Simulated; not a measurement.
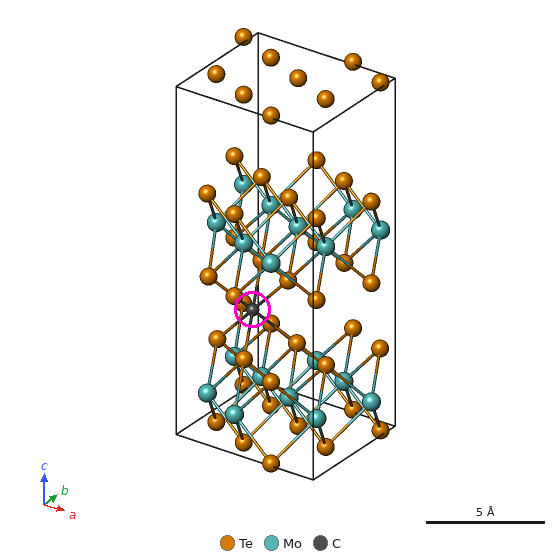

A ball-and-stick rendering, viewed slightly off an axis. The parallelepiped is the supercell. The host is Te$_{2}$Mo, in a cell of 42 sites, and the cell is neutral. A ring marks the defect's site.

Question: Which defect is modelled here, and what are its neighbours?

Answer: An interstitial carbon atom. It is bonded to six Te in a distorted octahedral arrangement at about 2.6 Å.

The atoms were relaxed in the host's cell with the program, DFT PBE, scalar-relativistic, plane waves, PAW.

Run time: the PBE relaxation behind this (43 atoms in its input) needed 10 min (wall time) on 4 threads of Arm Neoverse V2, with a peak memory of 7.3 GiB. The machine was shared, and the program was a development build.
